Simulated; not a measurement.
**Co$_{2}$Si: geometry relaxation (part 2 of 2)**

The same run, continued: Co$_{2}$Si (Pnma, 12 atoms in the cell); DFT PBEsol, scalar-relativistic, plane waves, PAW, spin-polarised; cutoff 420 eV, 8×10×6 k-mesh, Gaussian smearing of 0.1 eV, collinear spins. The structure derives from an entry of the Crystallography Open Database.

Geometry of the input (Å; fractional positions):
```
4.8077  0.0000  0.0000
0.0000  3.6715  0.0000
0.0000  0.0000  6.9722
Co 0.9619  0.7500  0.2189
Co 0.0381  0.2500  0.7811
Co 0.5381  0.2500  0.7189
Co 0.4619  0.7500  0.2811
Co 0.8269  0.7500  0.5649
Co 0.1731  0.2500  0.4351
Co 0.6731  0.2500  0.0649
Co 0.3269  0.7500  0.9351
Si 0.3005  0.7500  0.6051
Si 0.6995  0.2500  0.3949
Si 0.1995  0.2500  0.1051
Si 0.8005  0.7500  0.8949
```

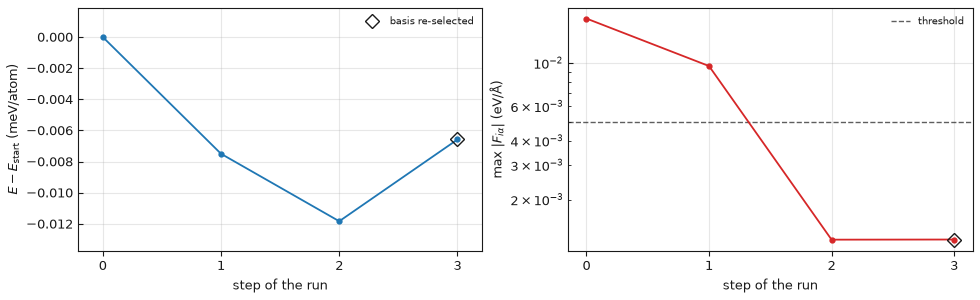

Fig. 1: Progress of the relaxation, step by step (the first geometry is step 0 here and step 1 in the log). The energy falls by next to nothing (0.0 meV per atom) in 2 geometry steps. Largest force component: 0.017 eV/Å at the start, 0.0012 eV/Å at the end. The pressure goes from −0.12 to 0.00 GPa. The atoms keep their places relative to the cell (all moves are under 0.005 Å). The space group stays Pnma (No. 62). A last SCF at the same geometry on a re-selected plane-wave basis shifts the energy by +0.0 meV per atom.

```
basis re-selected at this cell: Δ(F+E_penalty+E_count) = +6.387e-5 eV, ΔP = -0.001 GPa vs the last step (what re-selecting the basis moved, of the pressure what is left beyond the Pulay correction that the steps carried, after the strain that the cell walked since its last selection, with what the two solves' SCF thresholds leave and, on support functions, any second-order correction that the steps lacked; it is no measure of the basis error at this ecutwfc). This SCF's stress stands 1.01e-2 GPa from its target on what of the cell is left free (relax.cell.stress_tol is 5.00e-2 GPa) and its largest allowed force component is 1.25e-3 eV/Å (relax.f_tol is 5.00e-3 eV/Å): within both
SCF converged after 8 iterations
Magnetization: 1.6679 μB (76.8339 up, 75.1661 down)
Absolute magnetization: 2.0684 μB (∫|ρ↑−ρ↓|, with the PAW one-centre terms)
Spin contamination: 0.0245 ħ² per cell (⟨S²⟩ above its minimum at these occupations)
Per-site moments (μB) at R_I (Å): [(0.2917587820367451, 0.94983269102629), (0.29175878203674505, 0.9498326910262899), (0.291758782036745, 0.94983269102629), (0.29175878203674527, 0.94983269102629), (0.17136546556724142, 0.9360604050070581), (0.17136546556724142, 0.9360604050070583), (0.17136546556724172, 0.9360604050070583), (0.1713654655672414, 0.936060405007058), (-0.014552713161096272, 0.9360604050070583), (-0.014552713161096232, 0.9360604050070581), (-0.014552713161096463, 0.936060405007058), (-0.014552713161096223, 0.9360604050070583)]
Free energy (F): -43236.376612 eV
Harris-Foulkes:  -43236.376612 eV  (|F-HF|=9.46e-11)
Internal energy: -43236.325688 eV  (E = F + TS)
E sigma→0 (E₀):  -43236.351150 eV
Entropy (-TS):   -0.050924 eV (-4.244 meV/atom)
Fermi energy:    18.210658 eV
--- Per-component energies (eV) ---
  E_band       = -1801.759197
  E_kinetic    = 3847.825939
  E_local      = -25744.388411  (includes V_loc(G=0)·N_el)
  E_nonlocal   = 3757.712365
  E_hartree    = 11059.422497
  E_xc         = -1501.108845
  E_vxc        = -1850.554236  (∫ρ·V_xc dr)
  E_paw        = -13868.867516  (= ΣΔE_a)
  E_vpaw       = -3931.201902  (= ΣTr[D̂ρ^β])
  E_aug_tail   = 0.000563  (compensation charges beyond the density's cutoff)
  E_ewald      = -20788.555876
  E_core_change = 1.633597  (= ΣΔE_core)
  E_smearing   = -0.050924  (= −TS)
  E_closure    = 0.000000  (closes the sum)
  Σ components = -43236.376612   (vs F -43236.376612, Δ=0.00e0)
--- Forces (eV/Å), atoms counted from 1 ---
  atom   1  Co    -0.00092406    -0.00000000     0.00031759
  atom   2  Co     0.00092406     0.00000000    -0.00031759
  atom   3  Co     0.00092406     0.00000000     0.00031759
  atom   4  Co    -0.00092406     0.00000000    -0.00031759
  atom   5  Co     0.00078251     0.00000000     0.00068067
  atom   6  Co    -0.00078251    -0.00000000    -0.00068067
  atom   7  Co    -0.00078251    -0.00000000     0.00068067
  atom   8  Co     0.00078251     0.00000000    -0.00068067
  atom   9  Si    -0.00114162     0.00000000     0.00124839
  atom  10  Si     0.00114162    -0.00000000    -0.00124839
  atom  11  Si     0.00114162    -0.00000000     0.00124839
  atom  12  Si    -0.00114162     0.00000000    -0.00124839
  max |Σ_I F_I| component: 1.73e-17 eV/Å
--- Stress (GPa, compression-positive) ---
        0.000390       0.000000      -0.000000
        0.000000       0.010078       0.000000
       -0.000000       0.000000      -0.002001
  P = ⅓ Tr σ = 0.0028 GPa (0.028 kbar)
--- Band table (eV; the first three rows and the last of 240) ---
  k-point 0 ↑: bands = ["-76.4723", "-76.4689", "-76.4446", "-76.4445", "-76.3619", "-76.3584", "-76.3528", "-76.3526", "-40.1118", "-40.0999", "-39.9288", "-39.9085", "-39.9083", "-39.9082", "-39.9081", "-39.8790", "-39.8657", "-39.8635", "-39.8633", "-39.8516", "-39.8319", "-39.8259", "-39.8142", "-39.8037", "-39.8007", "-39.7839", "-39.7764", "-39.7716", "-39.7703", "-39.7600", "-39.7479", "-39.7436", "5.5623", "8.0715", "8.4345", "10.4355", "11.8805", "12.1011", "13.0162", "13.1467", "13.4754", "13.7956", "13.8908", "14.1085", "14.3274", "14.4457", "14.4980", "14.6072", "14.7807", "14.9756", "15.1168", "15.2776", "15.4512", "15.4728", "15.7799", "15.9451", "16.3195", "16.3382", "16.4328", "16.4841", "16.6411", "16.6925", "16.8014", "17.0079", "17.0335", "17.0737", "17.1212", "17.2723", "17.3568", "17.3665", "17.4496", "17.7549", "17.7723", "17.7788", "17.9297", "18.0234", "18.1258", "18.1663", "18.6068", "19.0719", "19.8721", "20.2481", "20.6603", "21.6938", "21.7881", "22.2007", "22.4713", "22.6099", "23.6618", "24.0647", "24.3307", "24.8929", "25.2694"]
  k-point 1 ↑: bands = ["-76.4721", "-76.4691", "-76.4445", "-76.4445", "-76.3616", "-76.3586", "-76.3528", "-76.3526", "-40.1110", "-40.1008", "-39.9276", "-39.9108", "-39.9100", "-39.9085", "-39.9033", "-39.8777", "-39.8732", "-39.8635", "-39.8633", "-39.8475", "-39.8333", "-39.8253", "-39.8119", "-39.8035", "-39.8018", "-39.7801", "-39.7792", "-39.7749", "-39.7638", "-39.7618", "-39.7485", "-39.7453", "5.6463", "7.4961", "9.0170", "10.4214", "11.8699", "12.2354", "12.7483", "13.2068", "13.5141", "13.7648", "13.8839", "14.1998", "14.2118", "14.4827", "14.5013", "14.5662", "14.7867", "14.9575", "15.0877", "15.1605", "15.4580", "15.6462", "15.7107", "15.8583", "16.2373", "16.3827", "16.5070", "16.5530", "16.5731", "16.7339", "16.9796", "16.9971", "17.0155", "17.0490", "17.2092", "17.2590", "17.3275", "17.4242", "17.4530", "17.6837", "17.8012", "17.8217", "17.9556", "17.9968", "18.1224", "18.3560", "18.5110", "19.0250", "19.7965", "19.9963", "20.4406", "21.0080", "22.4224", "22.4608", "22.7304", "22.8386", "23.6066", "24.0554", "24.1899", "25.0938", "25.2907"]
  k-point 2 ↑: bands = ["-76.4715", "-76.4698", "-76.4445", "-76.4445", "-76.3610", "-76.3593", "-76.3527", "-76.3526", "-40.1089", "-40.1030", "-39.9244", "-39.9143", "-39.9110", "-39.9088", "-39.8976", "-39.8835", "-39.8731", "-39.8634", "-39.8633", "-39.8534", "-39.8286", "-39.8241", "-39.8058", "-39.8035", "-39.8032", "-39.7883", "-39.7762", "-39.7673", "-39.7666", "-39.7580", "-39.7504", "-39.7501", "5.8953", "6.8444", "9.6598", "10.3454", "11.9145", "12.3720", "12.5479", "13.1382", "13.6262", "13.6408", "13.8689", "14.0073", "14.2886", "14.3834", "14.5851", "14.6586", "14.7930", "14.9081", "14.9844", "15.0276", "15.4428", "15.5832", "15.7709", "15.7787", "16.3561", "16.4108", "16.5132", "16.6044", "16.7579", "16.8309", "16.9338", "16.9811", "17.0280", "17.0725", "17.2363", "17.2602", "17.3435", "17.4933", "17.5334", "17.6441", "17.7727", "17.9127", "17.9698", "18.1010", "18.1972", "18.2787", "18.7660", "18.8998", "19.0151", "20.1556", "20.2520", "20.4547", "22.3085", "22.4109", "23.4934", "23.5313", "23.6053", "24.0103", "24.2118", "25.4251", "25.6554"]
  k-point 119 ↓: bands = ["-76.1482", "-76.1482", "-76.1482", "-76.1482", "-76.1046", "-76.1046", "-76.1046", "-76.1046", "-39.6886", "-39.6886", "-39.6886", "-39.6886", "-39.6463", "-39.6463", "-39.6463", "-39.6463", "-39.6224", "-39.6224", "-39.6224", "-39.6224", "-39.5634", "-39.5634", "-39.5634", "-39.5634", "-39.5177", "-39.5177", "-39.5177", "-39.5177", "-39.4570", "-39.4570", "-39.4570", "-39.4570", "9.2140", "9.2140", "9.2140", "9.2140", "11.2748", "11.2748", "11.2748", "11.2748", "14.0991", "14.0991", "14.0991", "14.0991", "14.5477", "14.5477", "14.5477", "14.5477", "15.3576", "15.3576", "15.3576", "15.3576", "15.8666", "15.8666", "15.8666", "15.8666", "16.2525", "16.2525", "16.2525", "16.2525", "16.8577", "16.8577", "16.8577", "16.8577", "17.0948", "17.0948", "17.0948", "17.0948", "17.3241", "17.3241", "17.3241", "17.3241", "17.7458", "17.7458", "17.7458", "17.7458", "18.7315", "18.7315", "18.7315", "18.7315", "19.9326", "19.9326", "19.9326", "19.9326", "22.0982", "22.0982", "22.0982", "22.0982", "25.2286", "25.2286", "25.2286", "25.2286", "26.4054"]
--- Relaxed structure (3 steps of the walk, 3 accepted, 1 SCFs on fresh bases) ---
  F+E_penalty+E_count = -43236.37661156 eV   max|allowed force component| = 1.248e-3 eV/Å   (the final SCF, on the basis selected at the relaxed cell)
  cell:  # Å, volume = 123.0081 Å³
    - [4.807467679949228, -7.562285583720484e-35, 1.977828537280742e-34]
    - [-5.775127822831734e-35, 3.6696852789175582, -7.99633083161317e-35]
    - [2.8682861009003775e-34, -1.5185044063590232e-34, 6.972500187258941]
  atoms:
    - { symbol: Co, position: [0.9617743489252862, 0.75, 0.21887925734276736] }
    - { symbol: Co, position: [0.038225651074713735, 0.25, 0.7811207426572327] }
    - { symbol: Co, position: [0.5382256510747138, 0.25, 0.7188792573427674] }
    - { symbol: Co, position: [0.46177434892528624, 0.75, 0.2811207426572327] }
    - { symbol: Co, position: [0.8268613195427994, 0.75, 0.5650721038247141] }
    - { symbol: Co, position: [0.17313868045720068, 0.25, 0.43492789617528604] }
    - { symbol: Co, position: [0.6731386804572007, 0.25, 0.06507210382471404] }
    - { symbol: Co, position: [0.32686131954279934, 0.75, 0.934927896175286] }
    - { symbol: Si, position: [0.3005029925124969, 0.75, 0.6051022917483617] }
    - { symbol: Si, position: [0.699497007487503, 0.25, 0.39489770825163845] }
    - { symbol: Si, position: [0.19949700748750301, 0.25, 0.10510229174836162] }
    - { symbol: Si, position: [0.800502992512497, 0.75, 0.8948977082516384] }
--- Löwdin populations: 12 sites ---
  site symbol       q [e]    m [muB]
     0     Co     16.6335     0.2952
     1     Co     16.6335     0.2952
     2     Co     16.6335     0.2952
     3     Co     16.6335     0.2952
     4     Co     16.6567     0.1714
     5     Co     16.6567     0.1714
     6     Co     16.6567     0.1714
     7     Co     16.6567     0.1714
     8     Si      4.2631    -0.0337
     9     Si      4.2631    -0.0337
    10     Si      4.2631    -0.0337
    11     Si      4.2631    -0.0337
  spilling = 0.011759 (of n_electrons = 152.000000)
```

File populations.tsv
```
# site	symbol	l	j	q_up	q_dn
# orbitals = lowdin
# n_electrons = 152.000000
# spilling = 0.011759
0	Co	0_3S	-	0.987572	0.987716
0	Co	0_4S	-	0.312420	0.314308
0	Co	1_3P	-	2.997054	2.997120
0	Co	2_3D	-	4.167267	3.869995
1	Co	0_3S	-	0.987572	0.987716
1	Co	0_4S	-	0.312420	0.314308
1	Co	1_3P	-	2.997054	2.997120
1	Co	2_3D	-	4.167267	3.869995
2	Co	0_3S	-	0.987572	0.987716
2	Co	0_4S	-	0.312420	0.314308
2	Co	1_3P	-	2.997054	2.997120
2	Co	2_3D	-	4.167267	3.869995
3	Co	0_3S	-	0.987572	0.987716
3	Co	0_4S	-	0.312420	0.314308
3	Co	1_3P	-	2.997054	2.997120
3	Co	2_3D	-	4.167267	3.869995
4	Co	0_3S	-	0.985386	0.985503
4	Co	0_4S	-	0.300174	0.303922
4	Co	1_3P	-	2.996217	2.996348
4	Co	2_3D	-	4.132251	3.956856
5	Co	0_3S	-	0.985386	0.985503
5	Co	0_4S	-	0.300174	0.303922
5	Co	1_3P	-	2.996217	2.996348
5	Co	2_3D	-	4.132251	3.956856
6	Co	0_3S	-	0.985386	0.985503
6	Co	0_4S	-	0.300174	0.303922
6	Co	1_3P	-	2.996217	2.996348
6	Co	2_3D	-	4.132251	3.956856
7	Co	0_3S	-	0.985386	0.985503
7	Co	0_4S	-	0.300174	0.303922
7	Co	1_3P	-	2.996217	2.996348
7	Co	2_3D	-	4.132251	3.956856
8	Si	0_3S	-	0.645034	0.648933
8	Si	1_3P	-	1.469628	1.499462
9	Si	0_3S	-	0.645034	0.648933
9	Si	1_3P	-	1.469628	1.499462
10	Si	0_3S	-	0.645034	0.648933
10	Si	1_3P	-	1.469628	1.499462
11	Si	0_3S	-	0.645034	0.648933
11	Si	1_3P	-	1.469628	1.499462
```

Trajectory as extended XYZ (Å, eV, eV/Å), 4 frames, from step=1 to step=4
```
12
Lattice="4.8077 0.0000 0.0000 0.0000 3.6715 0.0000 0.0000 0.0000 6.9722" Properties=species:S:1:pos:R:3:forces:R:3 step=1 energy=-43236.37653 pressure_GPa=-0.12
Co    4.6247    2.7536    1.5260   -0.0051   0.0000  -0.0025
Co    0.1830    0.9179    5.4461    0.0051   0.0000   0.0025
Co    2.5868    0.9179    5.0121    0.0051   0.0000  -0.0025
Co    2.2208    2.7536    1.9601   -0.0051   0.0000   0.0025
Co    3.9754    2.7536    3.9385   -0.0051   0.0000   0.0169
Co    0.8322    0.9179    3.0336    0.0051   0.0000  -0.0169
Co    3.2360    0.9179    0.4525    0.0051   0.0000   0.0169
Co    1.5716    2.7536    6.5197   -0.0051   0.0000  -0.0169
Si    1.4448    2.7536    4.2191   -0.0017   0.0000   0.0037
Si    3.3628    0.9179    2.7531    0.0017   0.0000  -0.0037
Si    0.9590    0.9179    0.7330    0.0017   0.0000   0.0037
Si    3.8487    2.7536    6.2392   -0.0017   0.0000  -0.0037
12
Lattice="4.8076 0.0000 0.0000 0.0000 3.6706 0.0000 0.0000 0.0000 6.9723" Properties=species:S:1:pos:R:3:forces:R:3 step=2 energy=-43236.37662 pressure_GPa=-0.06
Co    4.6243    2.7529    1.5261   -0.0037   0.0000  -0.0012
Co    0.1833    0.9176    5.4462    0.0037   0.0000   0.0012
Co    2.5871    0.9176    5.0122    0.0037   0.0000  -0.0012
Co    2.2205    2.7529    1.9601   -0.0037   0.0000   0.0012
Co    3.9753    2.7529    3.9392   -0.0023   0.0000   0.0096
Co    0.8323    0.9176    3.0331    0.0023   0.0000  -0.0096
Co    3.2361    0.9176    0.4530    0.0023   0.0000   0.0096
Co    1.5715    2.7529    6.5193   -0.0023   0.0000  -0.0096
Si    1.4448    2.7529    4.2190   -0.0016   0.0000   0.0029
Si    3.3628    0.9176    2.7533    0.0016   0.0000  -0.0029
Si    0.9590    0.9176    0.7329    0.0016   0.0000   0.0029
Si    3.8486    2.7529    6.2394   -0.0016   0.0000  -0.0029
12
Lattice="4.8075 0.0000 0.0000 0.0000 3.6697 0.0000 0.0000 0.0000 6.9725" Properties=species:S:1:pos:R:3:forces:R:3 step=3 energy=-43236.37667 pressure_GPa=0.00
Co    4.6237    2.7523    1.5261   -0.0009   0.0000   0.0003
Co    0.1838    0.9174    5.4464    0.0009   0.0000  -0.0003
Co    2.5875    0.9174    5.0124    0.0009   0.0000   0.0003
Co    2.2200    2.7523    1.9601   -0.0009   0.0000  -0.0003
Co    3.9751    2.7523    3.9400    0.0008   0.0000   0.0007
Co    0.8324    0.9174    3.0325   -0.0008   0.0000  -0.0007
Co    3.2361    0.9174    0.4537   -0.0008   0.0000   0.0007
Co    1.5714    2.7523    6.5188    0.0008   0.0000  -0.0007
Si    1.4447    2.7523    4.2191   -0.0011   0.0000   0.0012
Si    3.3628    0.9174    2.7534    0.0011   0.0000  -0.0012
Si    0.9591    0.9174    0.7328    0.0011   0.0000   0.0012
Si    3.8484    2.7523    6.2397   -0.0011   0.0000  -0.0012
12
Lattice="4.8075 0.0000 0.0000 0.0000 3.6697 0.0000 0.0000 0.0000 6.9725" Properties=species:S:1:pos:R:3:forces:R:3 step=4 energy=-43236.37661 pressure_GPa=0.00
Co    4.6237    2.7523    1.5261   -0.0009   0.0000   0.0003
Co    0.1838    0.9174    5.4464    0.0009   0.0000  -0.0003
Co    2.5875    0.9174    5.0124    0.0009   0.0000   0.0003
Co    2.2200    2.7523    1.9601   -0.0009   0.0000  -0.0003
Co    3.9751    2.7523    3.9400    0.0008   0.0000   0.0007
Co    0.8324    0.9174    3.0325   -0.0008   0.0000  -0.0007
Co    3.2361    0.9174    0.4537   -0.0008   0.0000   0.0007
Co    1.5714    2.7523    6.5188    0.0008   0.0000  -0.0007
Si    1.4447    2.7523    4.2191   -0.0011   0.0000   0.0012
Si    3.3628    0.9174    2.7534    0.0011   0.0000  -0.0012
Si    0.9591    0.9174    0.7328    0.0011   0.0000   0.0012
Si    3.8484    2.7523    6.2397   -0.0011   0.0000  -0.0012
```

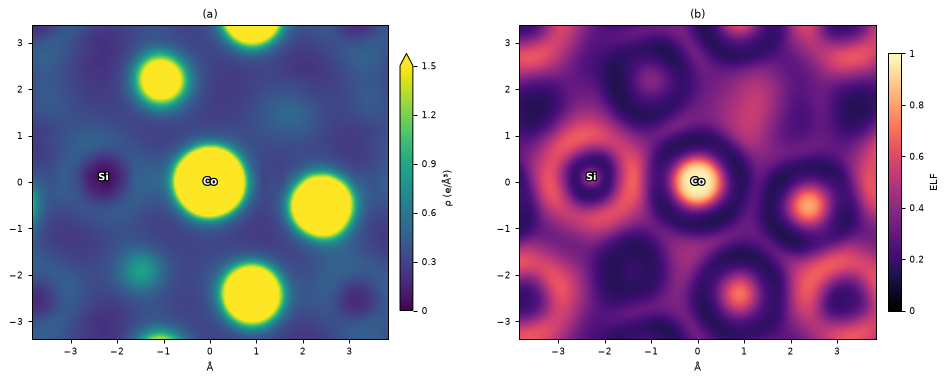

Fig. 2: (a) valence pseudo-density; (b) electron localisation function on the (110) plane of the conventional cell. Away from the nuclei the density in this plane falls to 0.22 e/Å³ at its lowest. The strong features right at Co lie inside the PAW spheres (semicore, d or f shells) and say nothing about bonding. In a PAW calculation such maps are meaningful between the atoms, not at the nuclei.

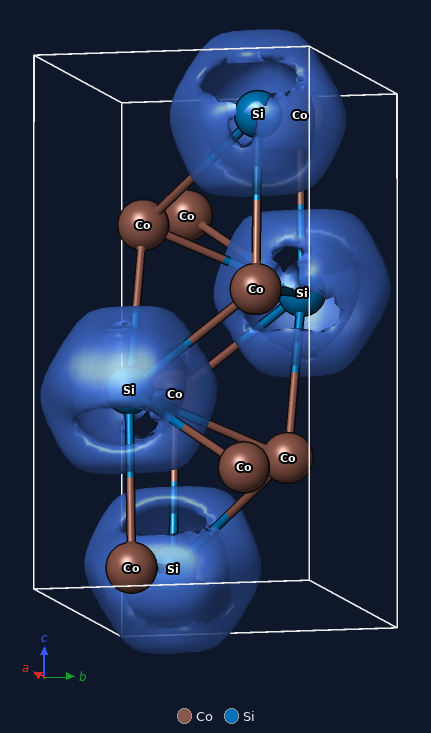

Fig. 3: Isosurface of the ELF at 0.55 (blue), seen at an oblique angle. Core shells and regions of very low density are left out. Sticks mark near contacts. The outline is the cell set on symmetry axes. Values along some short contacts: Co–Si (2.27 Å): the ELF is about 0.45 at the midpoint. Co–Si (2.39 Å): the ELF is about 0.45 at the midpoint.

Cost: the PBEsol cell relaxation behind this (12 atoms in its input) took 12 min (wall time) on 2 threads of Intel Xeon Platinum 8259CL (Skylake/Cascade Lake), with a peak memory of 2 GiB. Launch command: `dft run input.yaml --threads 2 --pin off --max-ram 5120MiB --backend cpu --events-out ev --progress --plain --runs-dir out`. The host was shared, so the time is rough. The program was a development build.
